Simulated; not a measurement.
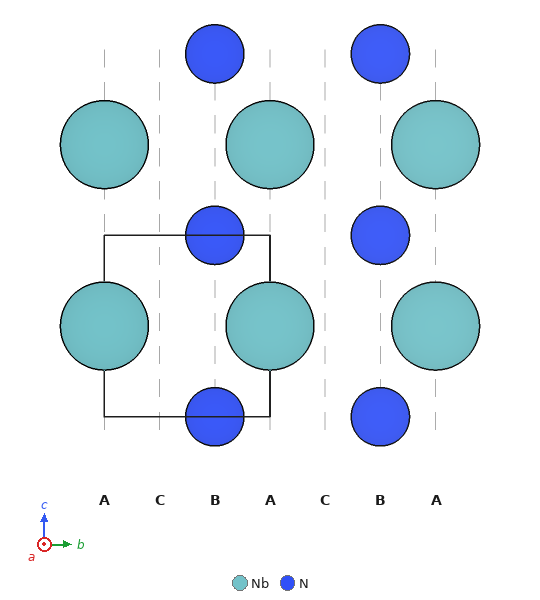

Projection along an edge of the hexagonal mesh, stacking direction c upwards. The dashed lines mark the three columns A (0, 0), B (1/3, 2/3) and C (2/3, 1/3). The sequence starts with the first layer at or above the cell's origin.

System NbN (space group P-6m2, No. 187); source of the atomic positions: a calculation's input that goes back to an entry of the Crystallography Open Database (an earlier step may have relaxed or displaced it).

List the layers of one repeat.

N(B) – Nb(A) (two layers in 2.79 Å).

Heights of the layers:

| layer | atoms (column) | height (Å) | to next (Å) |
| --- | --- | --- | --- |
| 1 | N(B) | 0.00 | 1.40 |
| 2 | Nb(A) | 1.40 | 1.40 |

The PBEsol single point behind this (18 atoms in its input) took 1.1 s (wall time) on 4 threads of Arm Neoverse V2, with a peak memory of 0.45 GiB. The host was shared with other jobs. The program was a development build.
